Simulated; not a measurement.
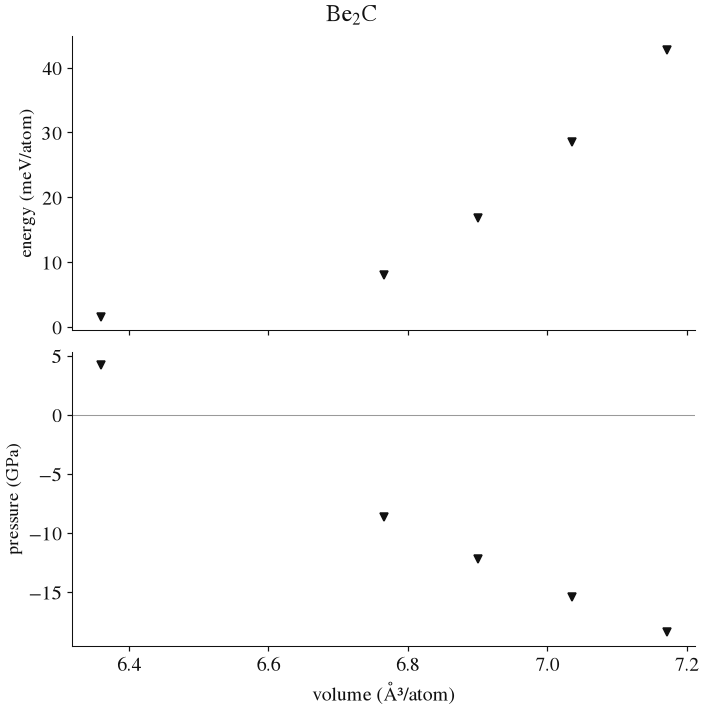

Plotted: energy and pressure against volume for Be₂C, space group Fm-3m (No. 225).

Structure:
```yaml
crystal:
  lattice:
    - [0.00000, 2.16500, 2.16500]
    - [2.16500, 0.00000, 2.16500]
    - [2.16500, 2.16500, 0.00000]
  atoms:
    - { symbol: C, position: [0.00000, 0.00000, 0.00000] }
    - { symbol: Be, position: [0.75000, 0.75000, 0.75000] }
    - { symbol: Be, position: [0.25000, 0.25000, 0.25000] }
```

Calculation: plane-wave DFT, no spin polarisation; energies at scaled volumes of the given cell, shape and fractions fixed, counted from the fit's minimum, third-order Birch-Murnaghan fit. Level: LDA.

- k mesh: 11×11×11
- occupations: Fermi–Dirac
- smearing width: 0.05 eV
- potentials: built-in PAW
- wave cutoff: 420 eV
- density cutoff: 1680 eV

The points at volume 6.4946 Å³/atom and 6.6299 Å³/atom are left out of the plot. What values does the calculation give there?

```csv
volume (Å³/atom),energy (meV/atom),pressure (GPa)
6.4946,0.01,-0.48
6.6299,2.27,-4.76
```

Cost: the LDA equation of state behind this (3 atoms in its input) took 3.2 s (wall time) on 2 threads of AMD EPYC 7B13 (Zen 3). The host was shared with other jobs. The program was a development build.
